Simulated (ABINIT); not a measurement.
# Si: geometry relaxation (part 3 of 3)

Continued. System: Si (4 atoms in the cell). Method: Kohn-Sham DFT of a periodic cell, LDA, PseudoDojo NC SR LDA v0.4.1 standard, no spin polarisation (ABINIT 10.8.3); cutoff 435.38 eV, 6×6×3 k-mesh, fermi-dirac of 0.05 eV. The structure derives from a Materials Project entry.

Geometry of the input (Å; fractional positions):
```
3.8313  0.0000  0.0000
-1.9157  3.3180  0.0000
0.0000  0.0000  6.3326
Si 0.6667  0.3333  0.9370
Si 0.3333  0.6667  0.4370
Si 0.6667  0.3333  0.5630
Si 0.3333  0.6667  0.0630
```

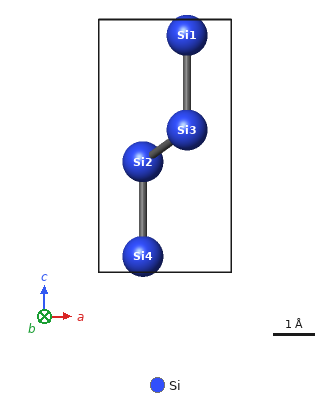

*The geometry at step 3 of the log (ball-and-stick view of the cell of the calculation, along the b axis; atoms are numbered from 1 in the order of the input).*

The program's output, continued
```
---OUTPUT-----------------------------------------------------------------------

 Cartesian coordinates (xcart) [bohr]
  3.58960044414656E+00  2.07245678282479E+00  1.11161202311795E+01
 -6.61052826701028E-11  4.14491356564958E+00  5.18487755768247E+00
  3.58960044414656E+00  2.07245678282479E+00  6.67760778931148E+00
 -6.61052826701028E-11  4.14491356564958E+00  7.46365115814502E-01
 Reduced coordinates (xred)
  6.66666666666667E-01  3.33333333333333E-01  9.37081893550778E-01
  3.33333333333333E-01  6.66666666666667E-01  4.37081893550778E-01
  6.66666666666667E-01  3.33333333333333E-01  5.62918106449222E-01
  3.33333333333333E-01  6.66666666666667E-01  6.29181064492220E-02
 Cartesian forces (fcart) [Ha/bohr]; max,rms= 3.06011E-05 1.76676E-05 (free atoms)
 -1.50024787718109E-28 -5.19701109423699E-28 -3.06011228765903E-05
  3.00049575436218E-28  4.33084257855874E-28 -3.06011228765903E-05
 -0.00000000000000E+00 -8.66168515702177E-29  3.06011228765903E-05
 -1.50024787718109E-28  1.73233703138043E-28  3.06011228765903E-05
 Gradient of E wrt nuclear positions in reduced coordinates (gred)
  1.07705808926175E-27  2.69264522315439E-27  3.63005371725114E-04
 -2.15411617852351E-27 -1.61558713389263E-27  3.63005371725114E-04
 -0.00000000000000E+00  5.38529044630877E-28 -3.63005371725114E-04
  1.07705808926175E-27 -1.61558713389263E-27 -3.63005371725114E-04
 Scale of Primitive Cell (acell) [bohr]
  7.17920088835923E+00  7.17920088865430E+00  1.18624853469940E+01
 Real space primitive translations (rprimd) [bohr]
  7.17920088835923E+00  0.00000000000000E+00  0.00000000000000E+00
 -3.58960044427877E+00  6.21737034847437E+00  0.00000000000000E+00
  0.00000000000000E+00  0.00000000000000E+00  1.18624853469940E+01
 Unitary Cell Volume (ucvol) [Bohr^3]=  5.29490938975140E+02
 Angles (23,13,12)= [degrees]
  9.00000000000000E+01  9.00000000000000E+01  1.19999999999554E+02
 Lengths [Bohr]
  7.17920088835923E+00  7.17920088865430E+00  1.18624853469940E+01
 Stress tensor in cartesian coordinates (strten) [Ha/bohr^3]
 -1.75843390690447E-07  2.42807058871598E-14  0.00000000000000E+00
  2.42807058871598E-14 -1.75843529514295E-07  0.00000000000000E+00
  0.00000000000000E+00  0.00000000000000E+00  6.41019305057779E-07
 Total energy (etotal) [Ha]= -1.70478126691075E+01

 Difference of energy with previous step (new-old):
           Absolute (Ha)=-2.77661E-08
           Relative     =-1.62872E-09

--- Iteration: ( 6/50) Internal Cycle: (1/1)
--------------------------------------------------------------------------------

---SELF-CONSISTENT-FIELD CONVERGENCE--------------------------------------------

--- !BeginCycle
iteration_state: {dtset: 1, itime: 6, icycle: 1, }
solver: {iscf: 7, nstep: 80, nline: 4, wfoptalg: 0, }
tolerances: {tolvrs: 1.00E-12, }
...

     iter   Etot(hartree)      deltaE(h)  residm     vres2
 ETOT  1  -17.047812678742    -1.705E+01 1.567E-07 1.920E-05
 ETOT  2  -17.047812684400    -5.658E-09 9.618E-08 2.991E-07
 ETOT  3  -17.047812684456    -5.642E-11 5.499E-08 2.180E-08
 ETOT  4  -17.047812684460    -3.695E-12 6.454E-08 1.684E-10
 ETOT  5  -17.047812684460    -7.105E-14 4.201E-08 2.309E-12
 ETOT  6  -17.047812684460     2.878E-13 4.613E-08 3.003E-14

 At SCF step    6       vres2   =  3.00E-14 < tolvrs=  1.00E-12 =>converged.

 Cartesian components of stress tensor (hartree/bohr^3)
  sigma(1 1)= -2.47672432E-08  sigma(3 2)=  0.00000000E+00
  sigma(2 2)= -2.47673821E-08  sigma(3 1)=  0.00000000E+00
  sigma(3 3)=  7.59745313E-08  sigma(2 1)=  2.42846074E-14

--- !ResultsGS
iteration_state: {dtset: 1, itime: 6, icycle: 1, }
comment   : Summary of ground state results
lattice_vectors:
- [  7.1792880,   0.0000000,   0.0000000, ]
- [ -3.5896440,   6.2174458,   0.0000000, ]
- [  0.0000000,   0.0000000,  11.8618629, ]
lattice_lengths: [   7.17929,    7.17929,   11.86186, ]
lattice_angles: [ 90.000,  90.000, 120.000, ] # degrees, (23, 13, 12)
lattice_volume:   5.2947600E+02
convergence: {deltae:  2.878E-13, res2:  3.003E-14, residm:  4.613E-08, diffor: null, }
etotal    :  -1.70478127E+01
entropy   :   0.00000000E+00
fermie    :   1.93650187E-01
cartesian_stress_tensor: # hartree/bohr^3
- [ -2.47672432E-08,   2.42846074E-14,   0.00000000E+00, ]
- [  2.42846074E-14,  -2.47673821E-08,   0.00000000E+00, ]
- [  0.00000000E+00,   0.00000000E+00,   7.59745313E-08, ]
pressure_GPa:  -2.5930E-04
xred      :
- [  6.6667E-01,   3.3333E-01,   9.3707E-01, Si]
- [  3.3333E-01,   6.6667E-01,   4.3707E-01, Si]
- [  6.6667E-01,   3.3333E-01,   5.6293E-01, Si]
- [  3.3333E-01,   6.6667E-01,   6.2925E-02, Si]
cartesian_forces: # hartree/bohr
- [ -1.87528709E-28,   6.49618505E-29,   5.77325520E-06, ]
- [ -3.75057419E-29,   1.51577651E-28,   5.77325520E-06, ]
- [  1.12517226E-28,  -1.08269751E-28,  -5.77325520E-06, ]
- [  1.12517226E-28,  -1.08269751E-28,  -5.77325520E-06, ]
force_length_stats: {min:   5.77325520E-06, max:   5.77325520E-06, mean:   5.77325520E-06, }
...

 Integrated electronic density in atomic spheres:
 ------------------------------------------------
 Atom  Sphere_radius  Integrated_density
    1        2.00000          1.81840808
    2        2.00000          1.81840808
    3        2.00000          1.81840808
    4        2.00000          1.81840808

---OUTPUT-----------------------------------------------------------------------

 Cartesian coordinates (xcart) [bohr]
  3.58964399498915E+00  2.07248192691548E+00  1.11154543390178E+01
 -6.61064669144425E-11  4.14496385383097E+00  5.18452288469671E+00
  3.58964399498915E+00  2.07248192691548E+00  6.67734002394539E+00
 -6.61064669144425E-11  4.14496385383097E+00  7.46408569624341E-01
 Reduced coordinates (xred)
  6.66666666666667E-01  3.33333333333333E-01  9.37074928670729E-01
  3.33333333333333E-01  6.66666666666667E-01  4.37074928670729E-01
  6.66666666666667E-01  3.33333333333333E-01  5.62925071329271E-01
  3.33333333333333E-01  6.66666666666667E-01  6.29250713292712E-02
 Cartesian forces (fcart) [Ha/bohr]; max,rms= 5.77326E-06 3.33319E-06 (free atoms)
 -1.87528709454775E-28  6.49618505247458E-29  5.77325519675166E-06
 -3.75057418909550E-29  1.51577651230787E-28  5.77325519675166E-06
  1.12517225672865E-28 -1.08269750877767E-28 -5.77325519675166E-06
  1.12517225672865E-28 -1.08269750877767E-28 -5.77325519675166E-06
 Gradient of E wrt nuclear positions in reduced coordinates (gred)
  1.34632261157719E-27 -1.07705808926175E-27 -6.84815616804738E-05
  2.69264522315439E-28 -1.07705808926175E-27 -6.84815616804738E-05
 -8.07793566946316E-28  1.07705808926175E-27  6.84815616804738E-05
 -8.07793566946316E-28  1.07705808926175E-27  6.84815616804738E-05
 Scale of Primitive Cell (acell) [bohr]
  7.17928799004441E+00  7.17928799033949E+00  1.18618629086421E+01
 Real space primitive translations (rprimd) [bohr]
  7.17928799004441E+00  0.00000000000000E+00  0.00000000000000E+00
 -3.58964399512137E+00  6.21744578074645E+00  0.00000000000000E+00
  0.00000000000000E+00  0.00000000000000E+00  1.18618629086421E+01
 Unitary Cell Volume (ucvol) [Bohr^3]=  5.29476003477923E+02
 Angles (23,13,12)= [degrees]
  9.00000000000000E+01  9.00000000000000E+01  1.19999999999554E+02
 Lengths [Bohr]
  7.17928799004441E+00  7.17928799033949E+00  1.18618629086421E+01
 Stress tensor in cartesian coordinates (strten) [Ha/bohr^3]
 -2.47672432293969E-08  2.42846073840695E-14  0.00000000000000E+00
  2.42846073840695E-14 -2.47673820751460E-08  0.00000000000000E+00
  0.00000000000000E+00  0.00000000000000E+00  7.59745312785796E-08
 Total energy (etotal) [Ha]= -1.70478126844595E+01

 Difference of energy with previous step (new-old):
           Absolute (Ha)=-1.53521E-08
           Relative     =-9.00530E-10

 At Broyd/MD step   6, gradients are converged :
  max grad (force/stress) = 7.5975E-06 < tolmxf= 2.0000E-05 ha/bohr (free atoms)

================================================================================

 ----iterations are completed or convergence reached----

 Mean square residual over all n,k,spin=   27.467E-11; max=  46.135E-09
 reduced coordinates (array xred) for    4 atoms
       0.666666666667      0.333333333333      0.937074928671
       0.333333333333      0.666666666667      0.437074928671
       0.666666666667      0.333333333333      0.562925071329
       0.333333333333      0.666666666667      0.062925071329
 rms dE/dt=  3.9538E-05; max dE/dt=  6.8482E-05; dE/dt below (all hartree)
    1       0.000000000000     -0.000000000000     -0.000068481562
    2       0.000000000000     -0.000000000000     -0.000068481562
    3      -0.000000000000      0.000000000000      0.000068481562
    4      -0.000000000000      0.000000000000      0.000068481562

 cartesian coordinates (angstrom) at end:
    1      1.89955779611438     1.09671020498799     5.88204512105062
    2     -0.00000000003498     2.19342040997598     2.74353135812534
    3      1.89955779611438     1.09671020498799     3.53349616772523
    4     -0.00000000003498     2.19342040997598     0.39498240479995

 cartesian forces (hartree/bohr) at end:
    1     -0.00000000000000     0.00000000000000     0.00000577325520
    2     -0.00000000000000     0.00000000000000     0.00000577325520
    3      0.00000000000000    -0.00000000000000    -0.00000577325520
    4      0.00000000000000    -0.00000000000000    -0.00000577325520
 frms,max,avg= 3.3331904E-06 5.7732552E-06   0.000E+00  0.000E+00  0.000E+00 h/b

 cartesian forces (eV/Angstrom) at end:
    1     -0.00000000000000     0.00000000000000     0.00029687271849
    2     -0.00000000000000     0.00000000000000     0.00029687271849
    3      0.00000000000000    -0.00000000000000    -0.00029687271849
    4      0.00000000000000    -0.00000000000000    -0.00029687271849
 frms,max,avg= 1.7139954E-04 2.9687272E-04   0.000E+00  0.000E+00  0.000E+00 e/A
 length scales=  7.179287990044  7.179287990339 11.861862908642 bohr
              =  3.799115592264  3.799115592420  6.277027525851 angstroms
 Fermi (or HOMO) energy (hartree) =   0.19365   Average Vxc (hartree)=  -0.34964
 Eigenvalues (hartree) for nkpt=  14  k points:
 kpt#   1, nband= 12, wtk=  0.00926, kpt=  0.0000  0.0000  0.0000 (reduced coord)
  -0.26583   -0.17943   -0.08158    0.13204    0.13204    0.17600    0.18910    0.18910
   0.22535    0.26107    0.26107    0.27470
      occupation numbers for kpt#   1
   2.00000    2.00000    2.00000    2.00000    2.00000    1.99987    1.84513    1.84513
   0.00000    0.00000    0.00000    0.00000
 prteigrs : prtvol=0 or 1, do not print more k-points.

--- !EnergyTerms
iteration_state     : {dtset: 1, itime: 6, icycle: 1, }
comment             : Components of total free energy in Hartree
kinetic             :  6.21442378048493E+00
hartree             :  1.10190726202683E+00
xc                  : -6.22263526928854E+00
Ewald energy        : -1.68889775217625E+01
psp_core            :  8.06235845014474E-01
local_psp           : -4.69305173291107E+00
non_local_psp       :  2.63432477466807E+00
internal            : -1.70477728617678E+01
'-kT*entropy'       : -3.98226917541815E-05
total_energy        : -1.70478126844595E+01
total_energy_eV     : -4.63894615605963E+02
band_energy         : -1.44809108375566E-01
...

 rms coord change=  4.8745E-05   atom, delta coord (reduced):
     1        0.000000000000      0.000000000000      0.000084428671
     2        0.000000000000      0.000000000000      0.000084428671
     3        0.000000000000      0.000000000000     -0.000084428671
     4        0.000000000000      0.000000000000     -0.000084428671

 Cartesian components of stress tensor (hartree/bohr^3)
  sigma(1 1)= -2.47672432E-08  sigma(3 2)=  0.00000000E+00
  sigma(2 2)= -2.47673821E-08  sigma(3 1)=  0.00000000E+00
  sigma(3 3)=  7.59745313E-08  sigma(2 1)=  2.42846074E-14

-Cartesian components of stress tensor (GPa)         [Pressure= -2.5930E-04 GPa]
- sigma(1 1)= -7.28677453E-04  sigma(3 2)=  0.00000000E+00
- sigma(2 2)= -7.28681538E-04  sigma(3 1)=  0.00000000E+00
- sigma(3 3)=  2.23524788E-03  sigma(2 1)=  7.14477816E-10

== END DATASET(S) ==============================================================
================================================================================

 -outvars: echo values of variables after computation  --------
            acell      7.1792879900E+00  7.1792879903E+00  1.1861862909E+01 Bohr
           etotal     -1.7047812684E+01
            fcart     -1.8752870945E-28  6.4961850525E-29  5.7732551968E-06
                      -3.7505741891E-29  1.5157765123E-28  5.7732551968E-06
                       1.1251722567E-28 -1.0826975088E-28 -5.7732551968E-06
                       1.1251722567E-28 -1.0826975088E-28 -5.7732551968E-06
            rprim      1.0000000000E+00  0.0000000000E+00  0.0000000000E+00
                      -4.9999999999E-01  8.6602540379E-01  0.0000000000E+00
                       0.0000000000E+00  0.0000000000E+00  1.0000000000E+00
           strten     -2.4767243229E-08 -2.4767382075E-08  7.5974531279E-08
                       0.0000000000E+00  0.0000000000E+00  2.4284607384E-14
           xangst      1.8995577961E+00  1.0967102050E+00  5.8820451211E+00
                      -3.4982035761E-11  2.1934204100E+00  2.7435313581E+00
                       1.8995577961E+00  1.0967102050E+00  3.5334961677E+00
                      -3.4982035761E-11  2.1934204100E+00  3.9498240480E-01
             xred      6.6666666667E-01  3.3333333333E-01  9.3707492867E-01
                       3.3333333333E-01  6.6666666667E-01  4.3707492867E-01
                       6.6666666667E-01  3.3333333333E-01  5.6292507133E-01
                       3.3333333333E-01  6.6666666667E-01  6.2925071329E-02
 Calculation completed.
```

Trajectory as extended XYZ (Å, eV, eV/Å), 6 frames, from step=0 to step=5
```
4
Lattice="3.8313 0.0000 0.0000 -1.9157 3.3180 0.0000 0.0000 0.0000 6.3326" Properties=species:S:1:pos:R:3:forces:R:3 step=0 energy=-463.87933
Si    1.9157    1.1060    5.9336    0.0000   0.0000   0.0203
Si    0.0000    2.2120    2.7673    0.0000   0.0000   0.0203
Si    1.9157    1.1060    3.5653    0.0000   0.0000  -0.0203
Si    0.0000    2.2120    0.3990    0.0000   0.0000  -0.0203
4
Lattice="3.8222 0.0000 0.0000 -1.9111 3.3101 0.0000 0.0000 0.0000 6.3173" Properties=species:S:1:pos:R:3:forces:R:3 step=1 energy=-463.88663
Si    1.9111    1.1034    5.9195    0.0000   0.0000   0.0126
Si    0.0000    2.2068    2.7608    0.0000   0.0000   0.0126
Si    1.9111    1.1034    3.5565    0.0000   0.0000  -0.0126
Si    0.0000    2.2068    0.3978    0.0000   0.0000  -0.0126
4
Lattice="3.7982 0.0000 0.0000 -1.8991 3.2893 0.0000 0.0000 0.0000 6.2765" Properties=species:S:1:pos:R:3:forces:R:3 step=2 energy=-463.89460
Si    1.8991    1.0964    5.8817    0.0000   0.0000  -0.0056
Si    0.0000    2.1929    2.7434    0.0000   0.0000  -0.0056
Si    1.8991    1.0964    3.5330    0.0000   0.0000   0.0056
Si    0.0000    2.1929    0.3948    0.0000   0.0000   0.0056
4
Lattice="3.7990 0.0000 0.0000 -1.8995 3.2900 0.0000 0.0000 0.0000 6.2775" Properties=species:S:1:pos:R:3:forces:R:3 step=3 energy=-463.89461
Si    1.8995    1.0967    5.8826    0.0000   0.0000  -0.0030
Si    0.0000    2.1934    2.7438    0.0000   0.0000  -0.0030
Si    1.8995    1.0967    3.5337    0.0000   0.0000   0.0030
Si    0.0000    2.1934    0.3949    0.0000   0.0000   0.0030
4
Lattice="3.7991 0.0000 0.0000 -1.8995 3.2901 0.0000 0.0000 0.0000 6.2774" Properties=species:S:1:pos:R:3:forces:R:3 step=4 energy=-463.89461
Si    1.8995    1.0967    5.8824    0.0000   0.0000  -0.0016
Si    0.0000    2.1934    2.7437    0.0000   0.0000  -0.0016
Si    1.8995    1.0967    3.5336    0.0000   0.0000   0.0016
Si    0.0000    2.1934    0.3950    0.0000   0.0000   0.0016
4
Lattice="3.7991 0.0000 0.0000 -1.8996 3.2901 0.0000 0.0000 0.0000 6.2770" Properties=species:S:1:pos:R:3:forces:R:3 step=5 energy=-463.89462
Si    1.8996    1.0967    5.8820    0.0000   0.0000   0.0003
Si    0.0000    2.1934    2.7435    0.0000   0.0000   0.0003
Si    1.8996    1.0967    3.5335    0.0000   0.0000  -0.0003
Si    0.0000    2.1934    0.3950    0.0000   0.0000  -0.0003
```

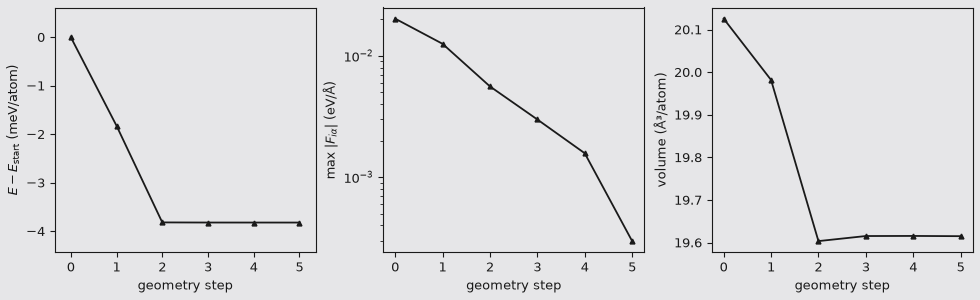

*Progress of the relaxation, step by step (steps are counted from 0).*

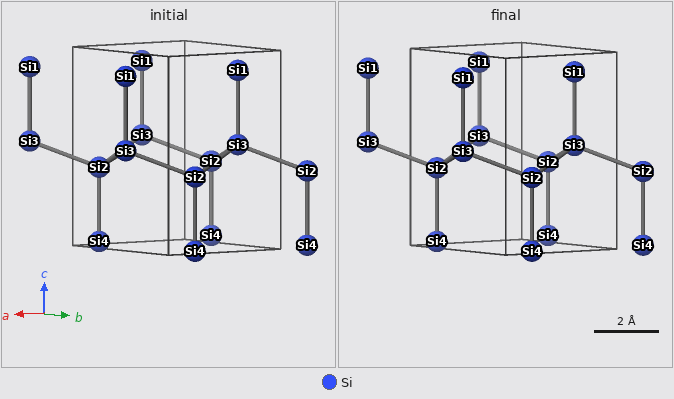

*Before (left) and after (right) the relaxation, at one scale (ball-and-stick view of the cell of the calculation, repeated 2 × 2 × 1, seen at an oblique angle).*

The energy falls by 3.8 meV per atom in 5 geometry steps. The largest force component goes from 0.02 to 0.0003 eV/Å. The atoms keep their places relative to the cell (all moves are under 0.005 Å). The drawn cell changes as follows: a = b 3.831 → 3.799 Å (−0.8 %), c 6.333 → 6.277 Å (−0.9 %); the volume changes by −2.5 %. Distances before and after: Si1–Si4 2.352 → 2.331 Å, Si1–Si3 2.368 → 2.349 Å. The space group stays P6_3/mmc (No. 194). (Atoms are counted from 1 in the order of the input.)

Cost: the LDA cell relaxation behind this (4 atoms in its input) took 44 s on one thread of Arm Neoverse V1. The command was `abinit run.abi > log 2>&1`. The host was shared with other jobs, which can slow a run.
